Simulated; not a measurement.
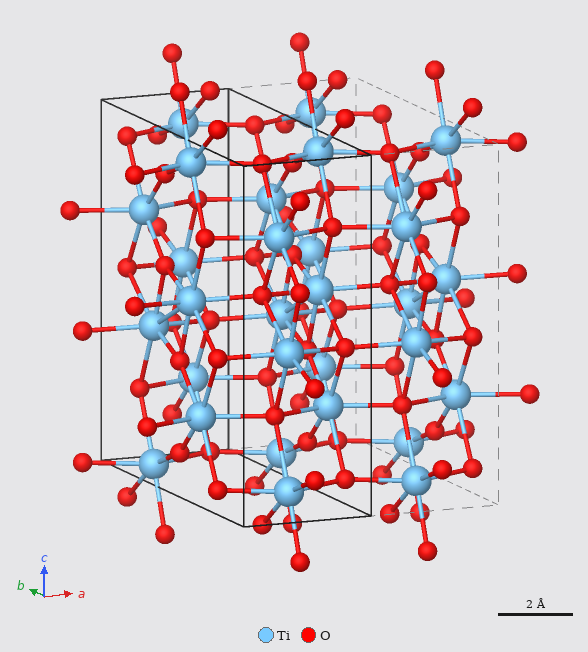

Shown here is a ball-and-stick view of the crystal, taken slightly off an axis. Solid lines give the conventional unit cell, repeated here 2×1×1 times. A few atoms beyond the faces are included.

The lattice constants are a = 3.77 Å, b = 9.83 Å, c = 10.01 Å, α = 90.00°, β = 90.00°, γ = 90.00°.

Bonds shown: O–Ti up to 2.47 Å, Ti–Ti up to 2.94 Å (cut-off distances).

The composition is Ti$_{3}$O$_{5}$.

Question: Which Bravais lattice does it have?

Answer: Base-centred orthorhombic.

Question: What is the topology of the bonding, in broad terms?

Answer: The bonds build a three-dimensional framework.

The structure was taken from a structure listed in the Materials Project. Earlier steps of the study may have refined or changed the cell and positions. The program was used for an electronic-structure calculation on it.

Run time: the run behind this (16 atoms in its input) took 3.5 min on one thread of Arm Neoverse V1. The host was shared with other jobs. The program was a development build.
